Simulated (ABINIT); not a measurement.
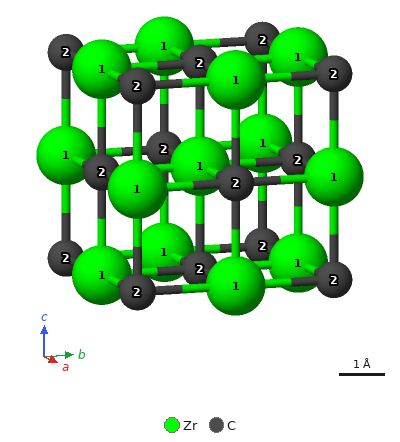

*The structure as given in the input (ball-and-stick view of the cell 4 times as large as that of the calculation, set on its symmetry axes, seen slightly off an axis; atoms are numbered from 1 in the order of the input).*

Near neighbours in the crystal (not all of them lie inside the picture): Zr has 6 C at 2.37 Å; C has 6 Zr at 2.37 Å.

## Run report: ZrC, single-point calculation

The run: single-point calculation of ZrC (Fm-3m, 2 atoms in the cell). Method and program: Kohn-Sham DFT of a periodic cell, PBE, PseudoDojo NC SR PBE v0.4.1 standard, no spin polarisation (ABINIT 10.8.3).

The structure derives from an entry of the Crystallography Open Database.

Log:
```
.Version 10.8.3 of ABINIT
 Symmetries : space group Fm -3 m (#225); Bravais cF (face-center cubic)
================================================================================
 Values of the parameters that define the memory need of the present run
     intxc =       0    ionmov =       0      iscf =       7    lmnmax =       6
     lnmax =       6     mgfft =      32  mpssoang =       3    mqgrid =    3001
     natom =       2  nloc_mem =       1    nspden =       1   nspinor =       1
    nsppol =       1      nsym =      48    n1xccc =    2501    ntypat =       2
    occopt =       3   xclevel =       2
       mpw =        1480          nfft =       32768          nkpt =          29
================================================================================
================================================================================

--------------------------------------------------------------------------------
------------- Echo of variables that govern the present computation ------------
--------------------------------------------------------------------------------
 -outvars: echo values of preprocessed input variables --------
            acell      1.8897261259E+00  1.8897261259E+00  1.8897261259E+00 Bohr
              amu      9.12240000E+01  1.20110000E+01
             ecut      3.10000000E+01 Hartree
              ixc          11
         kptrlatt        8    0    0      0    8    0      0    0    8
          kptrlen      5.05632519E+01
            natom           2
            nband          12
            ngfft          32      32      32
             nkpt          29
            nstep         100
             nsym          48
           ntypat           2
           occopt           3
        prtebands           0
           prteig           0
           prtelf           1
           prtpot           1
         prtvclmb           1
           prtvha           1
            prtwf           0
            rprim      0.0000000000E+00  2.3650000000E+00  2.3650000000E+00
                       2.3650000000E+00  0.0000000000E+00  2.3650000000E+00
                       2.3650000000E+00  2.3650000000E+00  0.0000000000E+00
          spgroup         225
           tolvrs      1.00000000E-10
           tsmear      1.83746611E-03 Hartree
            typat      1  2
           xangst      2.3650000000E+00  2.3650000000E+00  2.3650000000E+00
                       0.0000000000E+00  0.0000000000E+00  0.0000000000E+00
            xcart      4.4692022878E+00  4.4692022878E+00  4.4692022878E+00
                       0.0000000000E+00  0.0000000000E+00  0.0000000000E+00
             xred      5.0000000000E-01  5.0000000000E-01  5.0000000000E-01
                       0.0000000000E+00  0.0000000000E+00  0.0000000000E+00
            znucl       40.00000    6.00000

================================================================================

 chkinp: Checking input parameters for consistency.

================================================================================
== DATASET  1 ==================================================================

--- !DatasetInfo
iteration_state: {dtset: 1, }
dimensions: {natom: 2, nkpt: 29, mband: 12, nsppol: 1, nspinor: 1, nspden: 1, mpw: 1480, }
cutoff_energies: {ecut:  31.0, pawecutdg:  -1.0, }
electrons: {nelect:   1.60000000E+01, charge:   0.00000000E+00, occopt:   3.00000000E+00, tsmear:   1.83746611E-03, }
meta: {optdriver: 0, ionmov: 0, optcell: 0, iscf: 7, paral_kgb: 0, }
...

 Exchange-correlation functional for the present dataset will be:
  GGA: Perdew-Burke-Ernzerhof functional - ixc=11
  J.P.Perdew, K.Burke, M.Ernzerhof, PRL 77, 3865 (1996)

 Real(R)+Recip(G) space primitive vectors, cartesian coordinates (Bohr,Bohr^-1):
 R(1)=  0.0000000  4.4692023  4.4692023  G(1)= -0.1118768  0.1118768  0.1118768
 R(2)=  4.4692023  0.0000000  4.4692023  G(2)=  0.1118768 -0.1118768  0.1118768
 R(3)=  4.4692023  4.4692023  0.0000000  G(3)=  0.1118768  0.1118768 -0.1118768
 Unit cell volume ucvol=  1.7853363E+02 bohr^3
 Angles (23,13,12)=  6.00000000E+01  6.00000000E+01  6.00000000E+01 degrees

 getcut: wavevector=  0.0000  0.0000  0.0000  ngfft=  32  32  32
         ecut(hartree)=     31.000   => boxcut(ratio)=   2.02004

--- Pseudopotential description ------------------------------------------------
- pspini: atom type   1  psp file is ./Zr.upf
12 -101130 2 -1 1622                          pspcod,pspxc,lmax,lloc,mmax
     nproj     2     2     2

- pspini: atom type   2  psp file is ./C.upf
12 -101130 1 -1 1248                          pspcod,pspxc,lmax,lloc,mmax
     nproj     2     2     0

   3.69795345E+02                                ecore*ucvol(ha*bohr**3)
--------------------------------------------------------------------------------

================================================================================

--- !BeginCycle
iteration_state: {dtset: 1, }
solver: {iscf: 7, nstep: 100, nline: 4, wfoptalg: 0, }
tolerances: {tolvrs: 1.00E-10, }
...

     iter   Etot(hartree)      deltaE(h)  residm     vres2
 ETOT  1  -56.507246834987    -5.651E+01 6.712E-02 6.184E+02
 ETOT  2  -56.403905199505     1.033E-01 4.815E-02 1.063E+03
 ETOT  3  -56.706303480716    -3.024E-01 4.373E-03 7.153E-01
 ETOT  4  -56.706594627903    -2.911E-04 8.434E-02 3.039E-01
 ETOT  5  -56.706613243135    -1.862E-05 1.005E-02 2.422E-01
 ETOT  6  -56.706684937337    -7.169E-05 2.561E-03 2.731E-02
 ETOT  7  -56.706693959605    -9.022E-06 2.789E-04 6.303E-05
 ETOT  8  -56.706693977574    -1.797E-08 3.228E-04 3.261E-06
 ETOT  9  -56.706693978518    -9.441E-10 6.787E-05 4.637E-07
 ETOT 10  -56.706693978674    -1.551E-10 4.558E-05 1.501E-09
 ETOT 11  -56.706693978675    -1.450E-12 7.087E-05 9.893E-11

 At SCF step   11       vres2   =  9.89E-11 < tolvrs=  1.00E-10 =>converged.

 Compute ELF
--------------------------------------------------------------------------------

 Compute kinetic energy density

 Compute gradient of the electron density
 Electron Localization Function (ELF) [min:0;max:1]
)     Maximum=    8.7588E-01  at reduced coord.    0.3750    0.6250    0.6250
)     Minimum=    2.6206E-07  at reduced coord.    0.5000    0.5000    0.5000
   Integrated=    7.0948E+01

--------------------------------------------------------------------------------
 End of ELF section

 Cartesian components of stress tensor (hartree/bohr^3)
  sigma(1 1)=  1.39098354E-04  sigma(3 2)=  0.00000000E+00
  sigma(2 2)=  1.39098354E-04  sigma(3 1)=  0.00000000E+00
  sigma(3 3)=  1.39098354E-04  sigma(2 1)=  0.00000000E+00

--- !ResultsGS
iteration_state: {dtset: 1, }
comment   : Summary of ground state results
lattice_vectors:
- [  0.0000000,   4.4692023,   4.4692023, ]
- [  4.4692023,   0.0000000,   4.4692023, ]
- [  4.4692023,   4.4692023,   0.0000000, ]
lattice_lengths: [   6.32041,    6.32041,    6.32041, ]
lattice_angles: [ 60.000,  60.000,  60.000, ] # degrees, (23, 13, 12)
lattice_volume:   1.7853363E+02
convergence: {deltae: -1.450E-12, res2:  9.893E-11, residm:  7.087E-05, diffor: null, }
etotal    :  -5.67066940E+01
entropy   :   0.00000000E+00
fermie    :   4.07883797E-01
cartesian_stress_tensor: # hartree/bohr^3
- [  1.39098354E-04,   0.00000000E+00,   0.00000000E+00, ]
- [  0.00000000E+00,   1.39098354E-04,   0.00000000E+00, ]
- [  0.00000000E+00,   0.00000000E+00,   1.39098354E-04, ]
pressure_GPa:  -4.0924E+00
xred      :
- [  5.0000E-01,   5.0000E-01,   5.0000E-01, Zr]
- [  0.0000E+00,   0.0000E+00,   0.0000E+00,  C]
cartesian_forces: # hartree/bohr
- [ -0.00000000E+00,  -0.00000000E+00,  -0.00000000E+00, ]
- [ -0.00000000E+00,  -0.00000000E+00,  -0.00000000E+00, ]
force_length_stats: {min:   0.00000000E+00, max:   0.00000000E+00, mean:   0.00000000E+00, }
...

 Integrated electronic density in atomic spheres:
 ------------------------------------------------
 Atom  Sphere_radius  Integrated_density
    1        2.00000          8.35117946
    2        2.00000          3.78169669
================================================================================

 ----iterations are completed or convergence reached----

 Mean square residual over all n,k,spin=   22.364E-08; max=  70.873E-06
 reduced coordinates (array xred) for    2 atoms
       0.500000000000      0.500000000000      0.500000000000
       0.000000000000      0.000000000000      0.000000000000
 rms dE/dt=  0.0000E+00; max dE/dt=  0.0000E+00; dE/dt below (all hartree)
    1       0.000000000000      0.000000000000      0.000000000000
    2       0.000000000000      0.000000000000      0.000000000000

 cartesian coordinates (angstrom) at end:
    1      2.36500000000000     2.36500000000000     2.36500000000000
    2      0.00000000000000     0.00000000000000     0.00000000000000

 cartesian forces (hartree/bohr) at end:
    1     -0.00000000000000    -0.00000000000000    -0.00000000000000
    2     -0.00000000000000    -0.00000000000000    -0.00000000000000
 frms,max,avg= 0.0000000E+00 0.0000000E+00   0.000E+00  0.000E+00  0.000E+00 h/b

 cartesian forces (eV/Angstrom) at end:
    1     -0.00000000000000    -0.00000000000000    -0.00000000000000
    2     -0.00000000000000    -0.00000000000000    -0.00000000000000
 frms,max,avg= 0.0000000E+00 0.0000000E+00   0.000E+00  0.000E+00  0.000E+00 e/A
 length scales=  1.889726125908  1.889726125908  1.889726125908 bohr
              =  1.000000000000  1.000000000000  1.000000000000 angstroms
 Fermi (or HOMO) energy (hartree) =   0.40788   Average Vxc (hartree)=  -0.45156
 Eigenvalues (hartree) for nkpt=  29  k points:
 kpt#   1, nband= 12, wtk=  0.00195, kpt=  0.0000  0.0000  0.0000 (reduced coord)
  -1.36152   -0.54293   -0.54293   -0.54293   -0.00402    0.44407    0.44407    0.44407
   0.44936    0.44936    0.44936    0.51093
      occupation numbers for kpt#   1
   2.00000    2.00000    2.00000    2.00000    2.00000    0.00000    0.00000    0.00000
   0.00000    0.00000    0.00000    0.00000
 prteigrs : prtvol=0 or 1, do not print more k-points.

--- !EnergyTerms
iteration_state     : {dtset: 1, }
comment             : Components of total free energy in Hartree
kinetic             :  1.83274642860345E+01
hartree             :  6.37539044815502E+00
xc                  : -1.21579812877455E+01
Ewald energy        : -4.68871307916027E+01
psp_core            :  2.07129237624954E+00
local_psp           : -2.96052178601587E+01
non_local_psp       :  5.16959491772361E+00
internal            : -5.67065879113442E+01
'-kT*entropy'       : -1.06067330800560E-04
total_energy        : -5.67066939786750E+01
total_energy_eV     : -1.54306775258637E+03
band_energy         : -3.99762790783412E+00
...

 Cartesian components of stress tensor (hartree/bohr^3)
  sigma(1 1)=  1.39098354E-04  sigma(3 2)=  0.00000000E+00
  sigma(2 2)=  1.39098354E-04  sigma(3 1)=  0.00000000E+00
  sigma(3 3)=  1.39098354E-04  sigma(2 1)=  0.00000000E+00

-Cartesian components of stress tensor (GPa)         [Pressure= -4.0924E+00 GPa]
- sigma(1 1)=  4.09241487E+00  sigma(3 2)=  0.00000000E+00
- sigma(2 2)=  4.09241487E+00  sigma(3 1)=  0.00000000E+00
- sigma(3 3)=  4.09241487E+00  sigma(2 1)=  0.00000000E+00

== END DATASET(S) ==============================================================
================================================================================

 -outvars: echo values of variables after computation  --------
            acell      1.8897261259E+00  1.8897261259E+00  1.8897261259E+00 Bohr
           etotal     -5.6706693979E+01
            fcart     -0.0000000000E+00 -0.0000000000E+00 -0.0000000000E+00
                      -0.0000000000E+00 -0.0000000000E+00 -0.0000000000E+00
            rprim      0.0000000000E+00  2.3650000000E+00  2.3650000000E+00
                       2.3650000000E+00  0.0000000000E+00  2.3650000000E+00
                       2.3650000000E+00  2.3650000000E+00  0.0000000000E+00
           strten      1.3909835430E-04  1.3909835430E-04  1.3909835430E-04
                       0.0000000000E+00  0.0000000000E+00  0.0000000000E+00
           xangst      2.3650000000E+00  2.3650000000E+00  2.3650000000E+00
                       0.0000000000E+00  0.0000000000E+00  0.0000000000E+00
             xred      5.0000000000E-01  5.0000000000E-01  5.0000000000E-01
                       0.0000000000E+00  0.0000000000E+00  0.0000000000E+00
 Calculation completed.
```

This output came from the following input.

Input:
```
pp_dirpath "./"
pseudos "Zr.upf, C.upf"

acell 3*1.0 Angstrom
rprim
     0.0000000000     2.3650000000     2.3650000000
     2.3650000000     0.0000000000     2.3650000000
     2.3650000000     2.3650000000     0.0000000000
ntypat 2
znucl 40 6
natom 2
typat 1 2
xred
     0.5000000000     0.5000000000     0.5000000000
     0.0000000000     0.0000000000     0.0000000000

ecut 843.552974 eV

kptopt 1
ngkpt 8 8 8
nshiftk 1
shiftk 0.0 0.0 0.0

ixc 11

nband 12
occopt 3
tsmear 0.05 eV

nstep 100
tolvrs 1.0e-10

iomode 3
prtwf 0
prteig 0
prtebands 0
prtden 1
prtvha 1
prtvclmb 1
prtpot 1
prtelf 1
```

Launched with:
```bash
abinit run.abi > log 2>&1
```

Results in brief:

```json
{"quantity": "outcome", "value": "converged"}
{"quantity": "space group (tolerance 0.01 Å)", "value": "Fm-3m (225)"}
{"quantity": "electrons treated", "value": "16"}
{"quantity": "free energy", "value": "−1543.0678 eV"}
{"quantity": "Fermi energy", "value": "11.099 eV"}
{"quantity": "gap on the k-point mesh", "value": "none (metallic)"}
{"quantity": "pressure", "value": "−4.09 GPa"}
{"quantity": "largest force (length of the vector)", "value": "under 0.001 eV/Å"}
{"quantity": "hardware", "value": "1 thread of Arm Neoverse V1, 24 GiB of memory available, shared host"}
{"quantity": "wall time", "value": "16 s"}
{"quantity": "peak memory", "value": "0.06 GiB"}
```

Remarks:

Points of doubt noted for this run: cutoff too low for stress.
